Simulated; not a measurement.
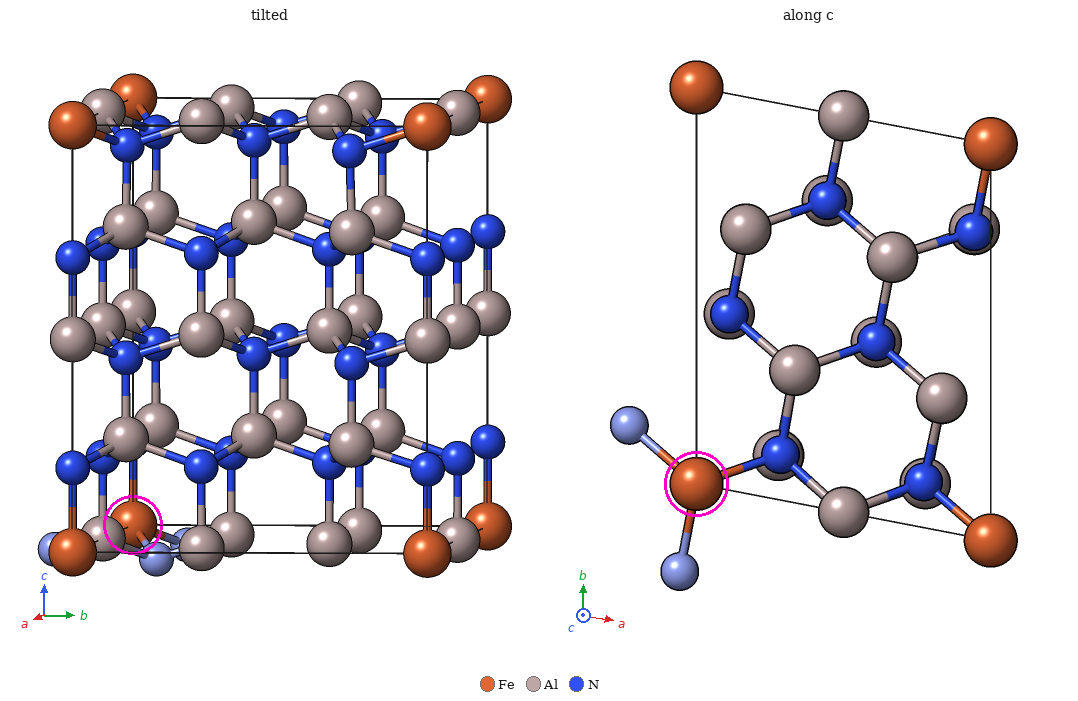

Shown here is a ball-and-stick view of the crystal, taken slightly off an axis and along the c axis. The lines enclose the cell (the run's own, in a reduced setting); boundary atoms appear with their images. The neighbours of the ringed atom that lie outside the box are added in fainter colours.

Cell parameters: a = 6.226 Å, b = 8.236 Å, c = 9.962 Å, α = 90.00°, β = 90.00°, γ = 100.89°.

The composition is Al23FeN24.

What lies around Al?

Answer. Four N in a tetrahedral arrangement at about 1.9 Å.

What is the environment of the ringed atom?

Answer. It is the only iron atom in the cell, bonded to four N in a tetrahedral arrangement at about 1.9 Å.

Describe the connectivity.

Answer. The bonds build a three-dimensional framework.

The structure comes from a structure as deposited in the Crystallography Open Database, repeated into a supercell with a point defect put in. The atoms were relaxed in a fixed cell with the program, DFT, PBE, plane-wave PAW, scalar-relativistic.

At this level of theory the run's own cell isn't at rest (compressed, at 5 GPa), so its distances can differ from those at equilibrium, the more so the softer the solid.

A run of the calculation behind this (48 atoms in its input) took 4.9 min of wall time on 4 threads of Arm Neoverse V2, with a peak memory of 3.1 GiB. Launch command: `dft run input.yaml --threads 4 --pin off --max-ram 8192MiB --backend cpu --events-out ev --progress --plain --runs-dir out`. The host was shared with other jobs. The program was a development build.
